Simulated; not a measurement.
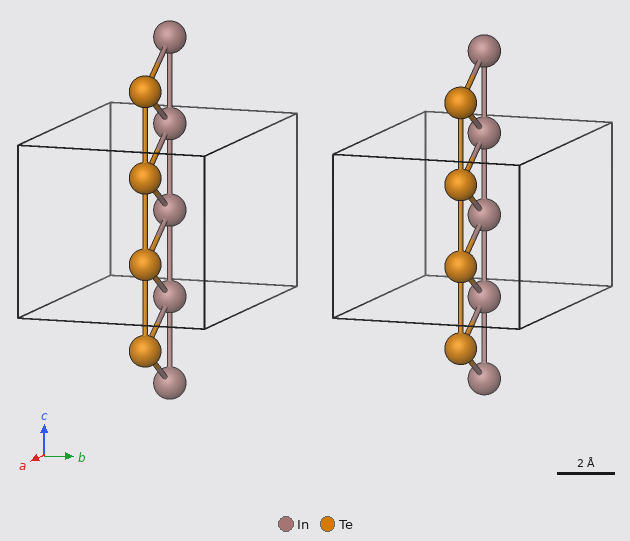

Two geometries of a wire of composition InTe, drawn at one scale. One is the start of a relaxation, the other its converged end. A ball-and-stick model of the 2 repeat of the cell, with the vacuum cut short, seen slightly off an axis.

Theory: DFT PBEsol, scalar-relativistic, plane waves, PAW. Settings: plane-wave cutoff 420 eV; k-point mesh 1 × 1 × 22; occupations gaussian; smearing width 0.05 eV; collinear spin; cell relaxed at fixed a, b, alpha, beta, gamma; force threshold 0.01 eV/Å; at most 45 steps.

Q: Which of the two is the end point?

A: The left one is the relaxed one. Case: strip chain of atoms. The energy falls by 0.148 eV per cell of the calculation in 4 accepted moves (5 points after the start). Largest force component: 0.87 eV/Å at the start, 0.0018 eV/Å at the end. The SCF was repeated once at an unchanged geometry on a basis and grid sized afresh for the cell, which shifted the energy by 0.6 meV per cell of the calculation at most. The largest moves relative to the layer's centre, 0.054 Å, are those of In and Te atoms. Largest moves by element: In 0.054 Å, Te 0.054 Å. Along the periodic axis the drawn cell goes c 5.873 → 6.200 Å (+5.6 %). Among the contacts that change: Te–Te 2.937 → 3.100 Å, In–In 2.937 → 3.100 Å, In–Te 2.894 → 3.028 Å. The program noted that the starting moments weren't kept. Cost: 62 s on 2 threads of AMD EPYC 7R43 64-Core Processor (Zen 3) (shared host), peak memory 0.66 GiB.

Limits of the set-up: the k-point mesh is coarse for a cell with partly filled bands.
